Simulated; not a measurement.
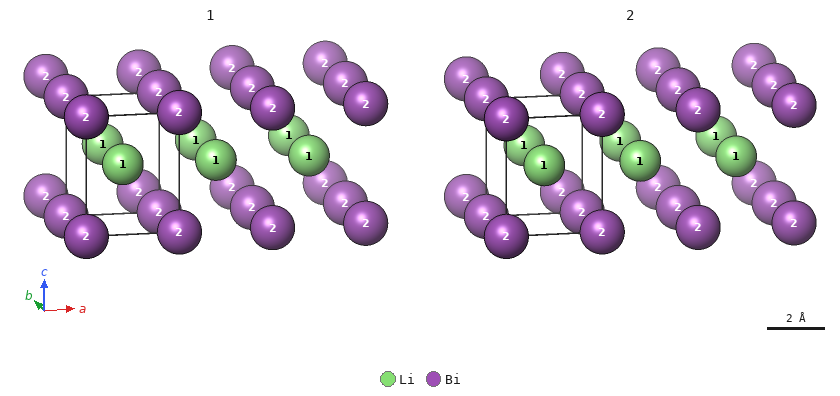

Two geometries of crystalline LiBi (set up in P4/mmm): one is the relaxed structure, the other was perturbed away from it. Style: spheres-only. Shown: the cell of the calculation, repeated 3 × 2 × 1 with one cell outlined, slightly off an axis.

These are results of DFT PBE, scalar-relativistic, plane waves, PAW, not measurements. Settings: plane-wave cutoff 420 eV; k-point mesh 12 × 12 × 10; occupations gaussian; smearing width 0.1 eV; no spin polarisation.

**Which is the distorted one, and what does the distortion cost?**

Structure 2 is the perturbed one. Uniaxial strain along a, +3.0 %, is applied. The b and c axes and the atoms are relaxed. The drawn cell changes at constant volume: a 3.349 → 3.449 Å (+3.0 %), b 3.349 → 3.305 Å (−1.3 %), c 4.306 → 4.235 Å (−1.7 %). The atoms keep their places relative to the cell (all moves are under 0.005 Å). Among the bonded contacts that change: Bi–Bi 3.349 → 3.305 to 3.449 Å, Bi–Li 3.201 → 3.192 Å. The space group (tolerance 0.01 Å) goes from P4/mmm (No. 123) to Pmmm (No. 47). The energy changes by less than 1 meV per atom. Both are metals.

Wall time of the runs with 2 atoms in the input, where recorded: PBE single point, 8.4 s; PBE cell relaxation, 49 s. They ran on one thread (processor not recorded). This isn't a like-for-like benchmark. The program was a development build.
